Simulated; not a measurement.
# Run report: CuI, band-structure calculation (part 2 of 2)

The same run, continued: CuI (Cmc2₁, 4 atoms in the cell); DFT, HSE06, plane waves, PAW, no spin polarisation; cutoff 420 eV, 6×6×4 k-mesh, fixed occupations. The structure derives from an entry of the Crystallography Open Database. The geometry comes from this level: r2SCAN (a point of a series of strains). It belongs to a series of runs on one base structure; here: uniaxial_x strain +3.8%.

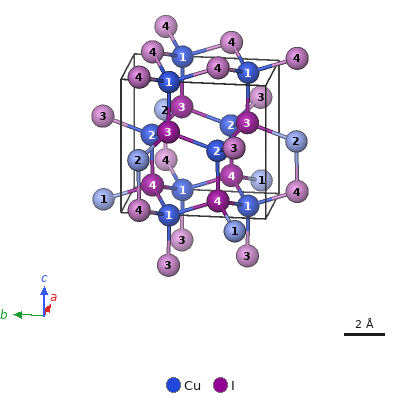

The structure (ball-and-stick view of the cell 2 times as large as that of the calculation, set on its symmetry axes, seen at an oblique angle; neighbours outside the cell are drawn fainter; atoms are numbered from 1 in the order of the input).

## Output, continued
```
--- Forces (eV/Å), atoms counted from 1 ---
  atom   1  Cu     0.00000000    -0.00300863    -0.00919020
  atom   2  Cu     0.00000000     0.00300863    -0.00919020
  atom   3  I      0.00000000    -0.00410160     0.00917151
  atom   4  I      0.00000000     0.00410160     0.00917151
  max |Σ_I F_I| component: 3.74e-5 eV/Å
--- Stress (GPa, compression-positive) ---
       -0.820904       0.000000       0.000000
        0.000000       0.173606       0.000000
        0.000000       0.000000       0.415408
  P = ⅓ Tr σ = -0.0773 GPa (-0.773 kbar)
--- Band table (eV; the first three rows and the last of 39) ---
  k-point 0: bands = ["-109.5895", "-109.5895", "-65.4542", "-65.4539", "-65.4526", "-65.4524", "-65.4519", "-65.4517", "-40.7946", "-40.7945", "-40.7920", "-40.7918", "-40.7888", "-40.7888", "-40.7876", "-40.7874", "-40.7831", "-40.7828", "-7.7033", "-7.0921", "1.5167", "3.0261", "3.0567", "3.0665", "3.0754", "3.1578", "4.4306", "4.4504", "4.5289", "4.5382", "4.5747", "6.0184", "6.1378", "6.8470", "6.8580", "6.9248", "9.5418", "10.2863", "13.0392", "13.4017", "13.5552"]
  k-point 1: bands = ["-109.5895", "-109.5895", "-65.4541", "-65.4539", "-65.4526", "-65.4525", "-65.4519", "-65.4518", "-40.7946", "-40.7945", "-40.7920", "-40.7919", "-40.7888", "-40.7888", "-40.7876", "-40.7874", "-40.7830", "-40.7829", "-7.6227", "-7.1919", "1.7585", "2.8526", "3.0271", "3.0552", "3.0819", "3.1386", "4.4504", "4.4687", "4.5210", "4.5317", "4.7641", "6.1293", "6.1869", "6.2728", "6.7220", "6.8023", "10.2470", "10.4120", "13.1340", "13.2139", "13.4554"]
  k-point 2: bands = ["-109.5895", "-109.5895", "-65.4540", "-65.4540", "-65.4525", "-65.4525", "-65.4518", "-65.4518", "-40.7946", "-40.7946", "-40.7919", "-40.7919", "-40.7888", "-40.7888", "-40.7875", "-40.7875", "-40.7830", "-40.7830", "-7.4168", "-7.4168", "2.3233", "2.3233", "3.0360", "3.0360", "3.1044", "3.1044", "4.4914", "4.4914", "4.5058", "4.5058", "5.3294", "5.3294", "6.4134", "6.4134", "6.5182", "6.5182", "10.6640", "10.6640", "13.4708", "13.4708", "13.6818"]
  k-point 38: bands = ["-109.5895", "-109.5895", "-65.4539", "-65.4539", "-65.4522", "-65.4522", "-65.4517", "-65.4517", "-40.7943", "-40.7943", "-40.7919", "-40.7919", "-40.7887", "-40.7887", "-40.7873", "-40.7873", "-40.7829", "-40.7829", "-7.0263", "-7.0263", "1.6602", "1.6602", "2.8699", "2.8699", "3.2719", "3.2719", "4.4616", "4.4616", "4.5468", "4.5468", "4.6835", "4.6835", "5.2607", "5.2607", "5.6719", "5.6719", "11.4765", "11.4765", "12.9273", "12.9273", "14.3505"]
```

## File bands.tsv
```
# k_distance	band_0	band_1	band_2	band_3	band_4	band_5	band_6	band_7	band_8	band_9	band_10	band_11	band_12	band_13	band_14	band_15	band_16	band_17	band_18	band_19	band_20	band_21	band_22	band_23	band_24	band_25	band_26	band_27	band_28	band_29	band_30	band_31	band_32	band_33	band_34	band_35	band_36	band_37	band_38	band_39	band_40
# fermi_ev = 6.924822
# lock_threshold_ev = 1e-6
# [0, 0, 0] at k_distance = 0.000000
# [0.5, 0, 0] at k_distance = 0.830881
# [0.3333333333, 0.3333333333, 0] at k_distance = 1.319594
# [0, 0, 0.5] at k_distance = 2.395140
# [0.5, 0, 0.5] at k_distance = 3.226021
# [0.3333333333, 0.3333333333, 0.5] at k_distance = 3.714734
# levels_relative_to = fermi_ev
# free_energy_ev = -28284.885783
# largest_residual_norms_ev = 7.555e-5 7.646e-5 2.252e-4 2.272e-4 2.129e-4 2.140e-4 2.191e-4 2.064e-4 1.431e-4 1.359e-4 1.497e-4 1.558e-4 1.446e-4 1.463e-4 1.454e-4 1.463e-4 1.289e-4 1.574e-4 3.993e-4 5.524e-4 1.199e-3 1.201e-3 1.096e-3 1.110e-3 8.903e-4 9.865e-4 5.204e-4 5.229e-4 1.196e-3 1.200e-3 7.060e-4 8.537e-4 8.196e-4 6.805e-4 9.326e-4 9.368e-4 1.255e-3 1.265e-3 1.652e-3 1.470e-3 1.151e-3
0.000000	-116.514359	-116.514307	-72.378988	-72.378732	-72.377397	-72.377266	-72.376706	-72.376568	-47.719413	-47.719329	-47.716867	-47.716654	-47.713634	-47.713595	-47.712411	-47.712244	-47.707902	-47.707649	-14.628095	-14.016960	-5.408081	-3.898738	-3.868163	-3.858352	-3.849386	-3.767033	-2.494194	-2.474381	-2.395972	-2.386647	-2.350171	-0.906411	-0.787023	-0.077832	-0.066839	0.000000	2.617003	3.361467	6.114344	6.476898	6.630414
0.830881	-116.514352	-116.514344	-72.378859	-72.378713	-72.377038	-72.377019	-72.376571	-72.376480	-47.719215	-47.719081	-47.716759	-47.716752	-47.713607	-47.713442	-47.712161	-47.712142	-47.707809	-47.707615	-14.054249	-13.849490	-5.278619	-4.942930	-4.252898	-3.883570	-3.749106	-3.668311	-2.527792	-2.459080	-2.415689	-2.345549	-2.306066	-2.275661	-2.074086	-1.887016	-1.182528	-0.788698	4.079008	4.510027	5.453213	6.945014	7.425503
1.319594	-116.514373	-116.514340	-72.378805	-72.378706	-72.377107	-72.377010	-72.376535	-72.376387	-47.719311	-47.719144	-47.716763	-47.716623	-47.713562	-47.713361	-47.712114	-47.712062	-47.707776	-47.707636	-13.890198	-13.887252	-4.705672	-4.688544	-4.493963	-4.218085	-4.031888	-4.007338	-2.560097	-2.531570	-2.528860	-2.482699	-2.273912	-2.128129	-2.123253	-1.618385	-1.610406	-1.457989	4.609091	5.933754	5.936958	7.754713	7.790936
2.395140	-116.514337	-116.514337	-72.378853	-72.378853	-72.377339	-72.377339	-72.376645	-72.376645	-47.719378	-47.719378	-47.716762	-47.716762	-47.713620	-47.713620	-47.712330	-47.712330	-47.707775	-47.707775	-14.341614	-14.341614	-4.601495	-4.601495	-3.888777	-3.888777	-3.820381	-3.820381	-2.433378	-2.433378	-2.418980	-2.418980	-1.595393	-1.595393	-0.511392	-0.511392	-0.406661	-0.406661	3.739177	3.739177	6.546008	6.546008	6.756989
3.226021	-116.514315	-116.514315	-72.378770	-72.378770	-72.377030	-72.377030	-72.376511	-72.376511	-47.719149	-47.719149	-47.716750	-47.716750	-47.713512	-47.713512	-47.712147	-47.712147	-47.707701	-47.707701	-13.949398	-13.949398	-5.443340	-5.443340	-3.803484	-3.803484	-3.716809	-3.716809	-2.400181	-2.400181	-2.376469	-2.376469	-2.334430	-2.334430	-1.375633	-1.375633	-1.317986	-1.317986	3.958659	3.958659	5.388812	5.388812	8.628010
3.714734	-116.514346	-116.514346	-72.378754	-72.378754	-72.377063	-72.377063	-72.376456	-72.376456	-47.719232	-47.719232	-47.716690	-47.716690	-47.713450	-47.713450	-47.712086	-47.712086	-47.707705	-47.707705	-13.883698	-13.883698	-5.170700	-5.170700	-4.347794	-4.347794	-3.629790	-3.629790	-2.514908	-2.514908	-2.348857	-2.348857	-2.228164	-2.228164	-1.954976	-1.954976	-1.234196	-1.234196	4.764004	4.764004	6.414682	6.414682	7.198797
```

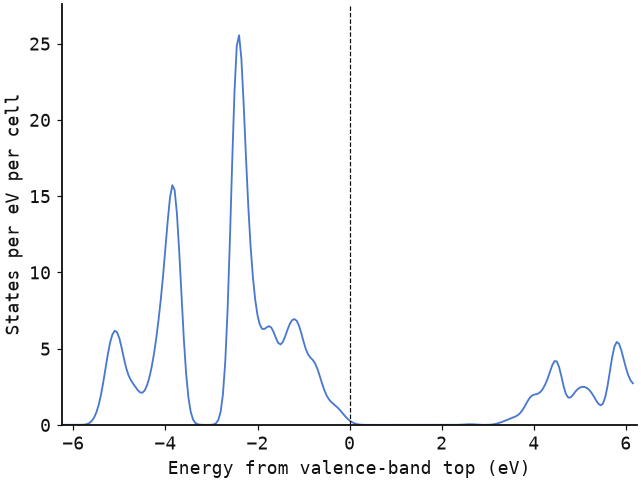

Density of states (the curve is built from the levels of the k mesh with Gaussians 0.3 eV wide, which also blur the band edges), with energies from the valence-band top. There is a gap of 2.62 eV on the k-point mesh. Small ripples come from the finite k-point mesh.

The run was set up as follows.

## Input
```yaml
crystal:
  lattice:
    - [4.4079143486, 0.0, 0.0]
    - [-2.2039571743, 3.6779707136, 0.0]
    - [0.0, 0.0, 6.9996577121]
  atoms:
    - { symbol: Cu, position: [0.3332647268, 0.6665294537, 0.004594648] }
    - { symbol: Cu, position: [0.6667352732, 0.3334705463, 0.504594648] }
    - { symbol: I, position: [0.3281949804, 0.6563899607, 0.380405352] }
    - { symbol: I, position: [0.6718050196, 0.3436100393, 0.880405352] }
kpoints:
  mp_grid: { grid: [6, 6, 4] }
  band_path:
    path:
      - [0.0, 0.0, 0.0]
      - [0.5, 0.0, 0.0]
      - [0.3333333333, 0.3333333333, 0.0]
      - [0.0, 0.0, 0.5]
      - [0.5, 0.0, 0.5]
      - [0.3333333333, 0.3333333333, 0.5]
    npoints: 1
hamiltonian:
  xc: hse06
scf:
  occupations: { method: fixed }
  n_extra_bands: 5
output:
  forces: true
  stress: true
  eigenvalues: true
```

Launched with:
```bash
dft run input.yaml --threads 4 --pin off --max-ram 4608MiB --backend cpu --events-out ev --progress --plain --runs-dir out
```

## Results in brief

| quantity | value |
| --- | --- |
| outcome | converged |
| space group (tolerance 0.01 Å) | Cmc2₁ (36) |
| electrons treated | 72 |
| free energy | −28284.8858 eV |
| Fermi energy | 6.925 eV |
| gap on the k-point mesh | 2.62 eV |
| pressure | −0.08 GPa |
| largest force (length of the vector) | 0.010 eV/Å |
| hardware | 4 threads of Intel Xeon @ 2.50GHz (Skylake/Cascade Lake), 12 GiB of memory available, shared host |
| wall time | 5.3 min (CPU time 19 min) |
| peak memory | 4.3 GiB |

## Remarks

Warnings of the run: the exchange loop's threshold is looser than advised for the stress; the SCF threshold is looser than advised for the printed stress. Spin-orbit coupling is left out, which matters for I.
